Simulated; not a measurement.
# Mg: 5 runs along one coordinate

System: Mg (I4/mmm, 2 atoms in the cell).
Method: DFT PBE, scalar-relativistic, plane waves, PAW, no spin polarisation.

The 5 runs differ only in the geometry, by a strain of the cell at fixed fractional positions. Against run 3, the strain is εzz = η. The structure derives from a Materials Project entry.

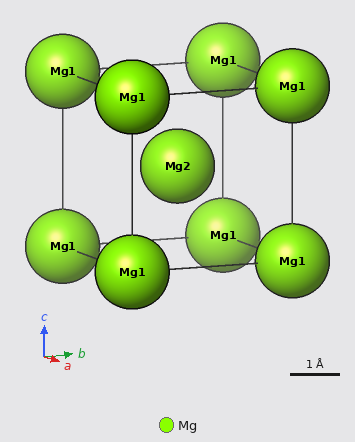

Figure 1. The structure of run 3 (spheres-only view of the cell of the calculation, seen slightly off an axis; atoms are numbered from 1 in the order of the input).

## Input of run 3
```yaml
crystal:
  lattice:
    - [3.5797091912, 0.0, 0.0]
    - [0.0, 3.5797091912, 0.0]
    - [0.0, 0.0, 3.6334048291]
  atoms:
    - { symbol: Mg, position: [0.0, 0.0, 0.0] }
    - { symbol: Mg, position: [0.5, 0.5, 0.5] }
basis:
  ecutwfc: 420
kpoints:
  mp_grid: { grid: [14, 14, 14] }
hamiltonian:
  xc: pbe
scf:
  occupations: { method: gaussian, width: 0.1 }
output:
  forces: true
  stress: true
  eigenvalues: true
```

Command:
```bash
dft run input.yaml --threads 1 --pin off --max-ram 1331MiB --backend cpu --events-out ev --progress --plain --runs-dir out
```

Run 2 differs from it as follows:
```diff
-    - [0.0, 0.0, 3.6334048291]
+    - [0.0, 0.0, 3.4723179155]
```

## Results, with one run withheld

```csv
run,strain parameter η (%),"free energy per atom, from the lowest run given (meV)",pressure (GPa)
1,−5.9113,5.44,1.80
2,−4.4335,?,?
3,0.0000,0.00,−0.52
4,1.4778,1.24,−0.99
5,2.9557,3.25,−1.42
```

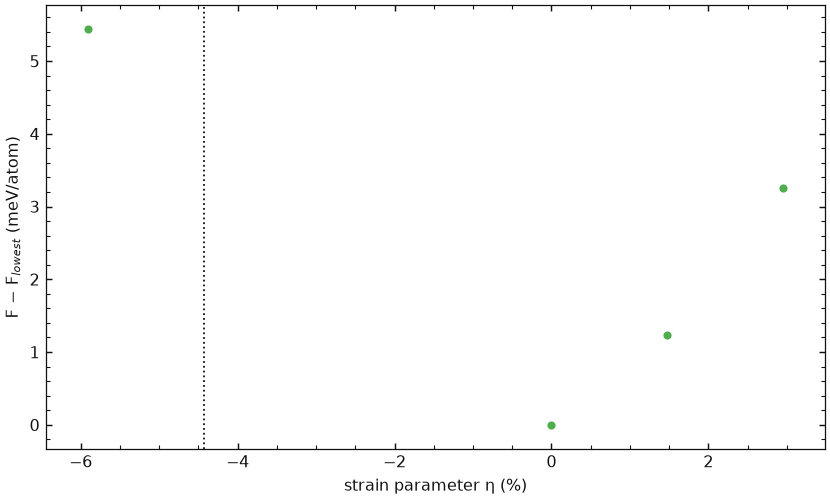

Figure 2. Free energy per atom of the runs given; the dotted line marks run 2.

Estimate the energy of run 2 from the others.

A quadratic polynomial in the coordinate, fitted to the 4 runs given, misses them by at most 0.07 meV per atom. With x = η + 0.3694, it reads F = −0.081411 + 0.25841 x + 0.22631 x² (meV per atom). At run 2 it gives 2.61 meV per atom, and the run itself gives 1.97. The fit has its minimum at η = −0.9403 %.

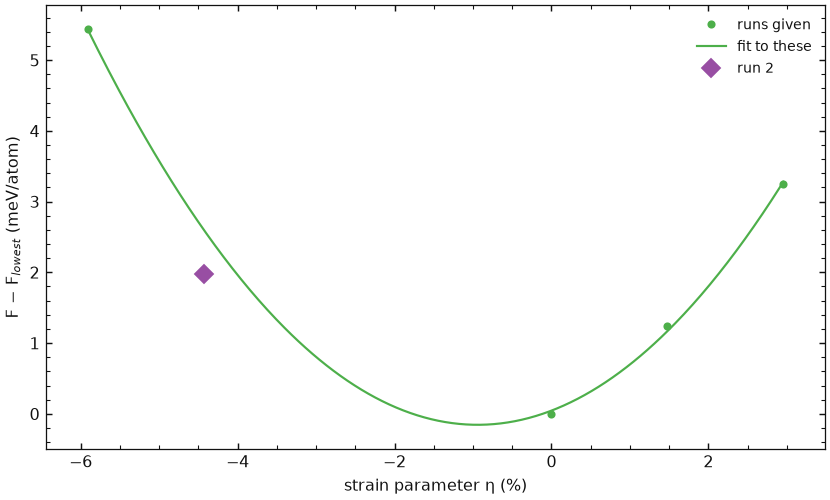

Figure 3. The fit and the withheld run.

## Output, shortened to warnings, some set-up lines, iterations and results (run 2)
```
Basis set: ecut = 420 eV, 879 PW (Γ), exchange–correlation on 48×48×48 points (8 copies of the dense FFT grid, shifted against one another)
Symmetry: 32 space group operations
k-points: 288 of 2744
Initial density: superposition of atomic densities (neutral atoms: chi_scale 0, normalization atom), corrected by the library's trained network
[...]
SCF iter   1: F=—  HF=-3847.544576 eV  |F-HF|=—  |Δ(HF+E_count)|=         —  Δρ=3.67e-4  dr2=3.90e-5  ethr=1.77e-3  ⟨swp⟩=5.1  Hψ=20176  notcnv=0
SCF iter   2: F=—  HF=-3847.544372 eV  |F-HF|=—  |Δ(HF+E_count)|=   2.04e-4  Δρ=2.45e-4  dr2=1.80e-5  ethr=1.95e-7  ⟨swp⟩=2.8  Hψ=9579  notcnv=0
SCF iter   3: F=—  HF=-3847.544376 eV  |F-HF|=—  |Δ(HF+E_count)|=   4.29e-6  Δρ=6.89e-5  dr2=1.57e-6  ethr=8.98e-8  ⟨swp⟩=2.0  Hψ=6330  notcnv=0
SCF iter   4: F=-3847.544378 eV  HF=-3847.544378 eV  |F-HF|=1.11e-7  |Δ(HF+E_count)|=   1.19e-6  Δρ=1.97e-5  dr2=5.27e-8  ethr=7.87e-9  ⟨swp⟩=2.0  Hψ=4610  notcnv=0
SCF iter   5: F=-3847.544378 eV  HF=-3847.544378 eV  |F-HF|=1.36e-8  |Δ(HF+E_count)|=   6.29e-8  Δρ=6.73e-6  dr2=5.61e-9  ethr=2.64e-10  ⟨swp⟩=2.0  Hψ=6314  notcnv=0
SCF iter   6: F=-3847.544378 eV  HF=-3847.544378 eV  |F-HF|=9.17e-10  |Δ(HF+E_count)|=   8.30e-9  Δρ=1.73e-6  dr2=3.72e-10  ethr=2.80e-11  ⟨swp⟩=2.1  Hψ=12304  notcnv=0
SCF 1 converged in 6 iterations: F = -3847.544378 eV  dr2 = 3.72e-10
SCF converged after 6 iterations
Free energy (F): -3847.544378 eV
Harris-Foulkes:  -3847.544378 eV  (|F-HF|=9.17e-10)
Internal energy: -3847.539641 eV  (E = F + TS)
E sigma→0 (E₀):  -3847.542009 eV
Entropy (-TS):   -0.004737 eV (-2.369 meV/atom)
Fermi energy:    5.956807 eV
--- Per-component energies (eV) ---
  E_band       = -709.596626
  E_kinetic    = 150.045026
  E_local      = -3215.256533  (includes V_loc(G=0)·N_el)
  E_nonlocal   = 191.438367
  E_hartree    = 1147.067731
  E_xc         = -57.060838
  E_vxc        = -73.620348  (∫ρ·V_xc dr)
  E_paw        = -584.955062  (= ΣΔE_a)
  E_vpaw       = -56.337550  (= ΣTr[D̂ρ^β])
  E_aug_tail   = -0.000006  (compensation charges beyond the density's cutoff)
  E_ewald      = -1478.818327
  E_smearing   = -0.004737  (= −TS)
  E_closure    = -0.000000  (closes the sum)
  Σ components = -3847.544378   (vs F -3847.544378, Δ=0.00e0)
--- Forces (eV/Å), atoms counted from 1 ---
  atom   1  Mg     0.00000000    -0.00000000    -0.00000000
  atom   2  Mg     0.00000000    -0.00000000    -0.00000000
  max |Σ_I F_I| component: 4.48e-29 eV/Å
--- Stress (GPa, compression-positive) ---
        1.101339       0.000000      -0.000000
        0.000000       1.101339       0.000000
       -0.000000       0.000000       1.217265
  P = ⅓ Tr σ = 1.1400 GPa (11.400 kbar)
```

Timing: 5 timed runs behind this (PBE single point; inputs of 2 atoms) took 11 to 13 s of wall time each (median 12 s), on one thread of Arm Neoverse N1. The hosts were shared, so the times are rough. The program was a development build.
